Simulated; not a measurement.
**TaN: density, localisation and related maps**

```cif
data_structure
_symmetry_space_group_name_H-M 'P 1'
_symmetry_Int_Tables_number 1
_cell_length_a 2.9362
_cell_length_b 2.9362
_cell_length_c 2.8846
_cell_angle_alpha 90.000
_cell_angle_beta 90.000
_cell_angle_gamma 120.000
_cell_volume 21.54
loop_
_atom_site_label
_atom_site_type_symbol
_atom_site_fract_x
_atom_site_fract_y
_atom_site_fract_z
_atom_site_occupancy
Ta1 Ta 0.33333 0.66667 0.00000 1
N1 N 0.99987 0.00006 0.50023 1
```

Space group P-6m2; changed on purpose from its base cell (all N atoms moved 0.1 A in one direction; relaxed back).

Method: DFT r2SCAN, scalar-relativistic, plane waves, PAW.

In a PAW calculation such maps are meaningful between the atoms, not at the nuclei.

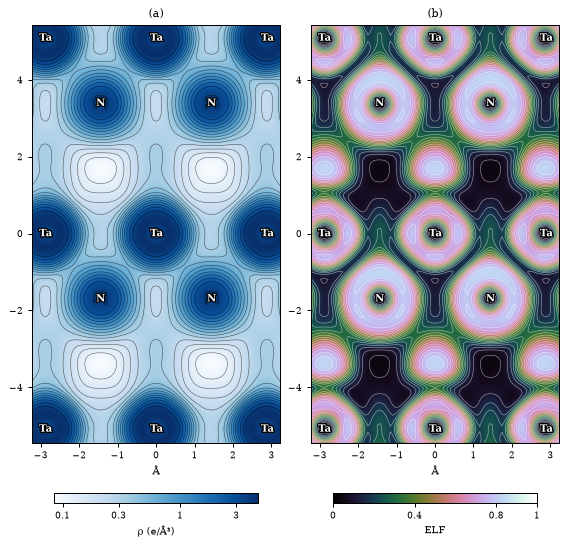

Figure 1. (a) valence electron density; (b) ELF on the (110) plane of the conventional cell.

What does the map show?

Answer. Atoms in the plane: Ta and N.
Ta–N (2.23 Å): the density is about 0.54 e/Å³ at the midpoint; the ELF peaks at about 0.80 in the valence shell of N, 0.7 Å from its nucleus, and is about 0.20 at the midpoint: no shared electron pair shows on this line.
Ta–Ta (2.88 Å): ρ is about 0.28 e/Å³ halfway; the ELF is about 0.25 at the midpoint; no localised pair shows between them.
Between the atoms the lowest density in this plane is 0.08 e/Å³.
The ELF has a maximum of about 0.85 in the space between the atoms, on no atom or two-centre bond.
The features right at Ta lie inside the PAW spheres, where the map follows smoothed inner orbitals and isn't to be read closely.

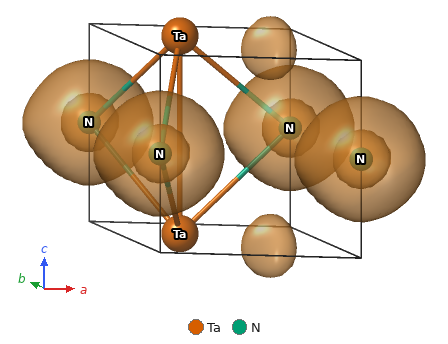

Figure 2. Isosurface of the ELF at 0.65 (orange), seen slightly off an axis. Only the valence region is drawn (cores and ρ < 0.01 e/Å³ removed). Sticks mark near contacts.

Where are the electrons localised?

Answer. The ELF exceeds this value in one region wrapped around N (its valence shell) and one pocket between the atoms, centred on no nucleus (multi-centre or interstitial), counted in one cell of 2 atoms. Any copies at cell faces, edges or corners count once.

Does the calculation make it a metal, or give it a gap?

Answer. It has no gap at the Fermi level in this calculation; for some compounds with open d or f shells that is a failure of the functional, or of the magnetic order tried, and not a property.

Timing: the r2SCAN relaxation behind this (2 atoms in its input) took 9 min on one thread of Intel Xeon at 2.5 GHz (Skylake/Cascade Lake), with a peak memory of 0.86 GiB. Launch command: `dft run input.yaml --threads 1 --pin off --max-ram 2560MiB --backend cpu --events-out ev --progress --plain --runs-dir out`. The host was shared with other jobs. The program was a development build.
